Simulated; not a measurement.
System: LiCrS₂, space group P-3m1 (No. 164).

The given structure:
```cif
data_structure
_symmetry_space_group_name_H-M 'P 1'
_symmetry_Int_Tables_number 1
_cell_length_a 3.4560
_cell_length_b 3.4560
_cell_length_c 6.0200
_cell_angle_alpha 90.000
_cell_angle_beta 90.000
_cell_angle_gamma 120.000
_cell_volume 62.27
loop_
_atom_site_label
_atom_site_type_symbol
_atom_site_fract_x
_atom_site_fract_y
_atom_site_fract_z
_atom_site_occupancy
Li1 Li 0.00000 0.00000 0.50000 1
Cr1 Cr 0.00000 0.00000 0.00000 1
S1 S 0.33333 0.66667 0.22470 1
S2 S 0.66667 0.33333 0.77530 1
```

Computed with an electronic-structure code: volume and cell lengths of one structure relaxed by several density functionals; plane waves with PAW datasets, Γ-centred k mesh. All runs: collinear spin. The state reached is ferromagnetic.

```json
{"setting": "occupations", "value": "Gaussian"}
{"setting": "smearing width", "value": "0.02 eV"}
```

The space group named is that of the starting cell.

What does the calculation give for the volume by functional? The cases: PBE; PBE+D3(BJ); PBEsol.

PBE+D3(BJ) gives 15.045 Å³/atom, PBEsol 15.224 Å³/atom and PBE 15.881 Å³/atom. The gap on the k mesh, in eV, is 0.794 for PBE, 0.588 for PBE+D3(BJ) and 0.459 for PBEsol.

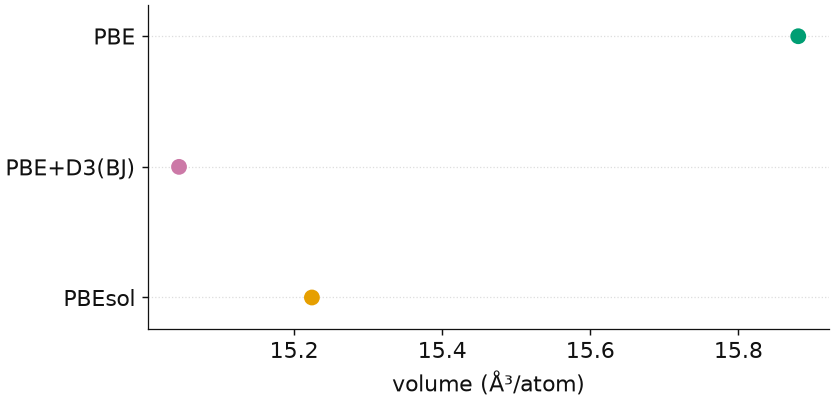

Keep in mind: a crossing between the sampled k points may be missed; another magnetic order may lie lower; odd k mesh can miss points on the zone edge.

Wall time of the runs with 4 atoms in the input, where recorded: PBE+D3(BJ) cell relaxation, 55 s; PBE cell relaxation, 55 s; PBEsol cell relaxation, 56 s. They ran on one thread of Arm Neoverse V1. Launch command: `dft run input.yaml --threads 1 --pin off --max-ram 2560MiB --backend cpu --events-out ev --progress --plain --runs-dir out`. The times give a sense of scale, and aren't a controlled comparison. The hosts were shared with other jobs. The program was a development build.
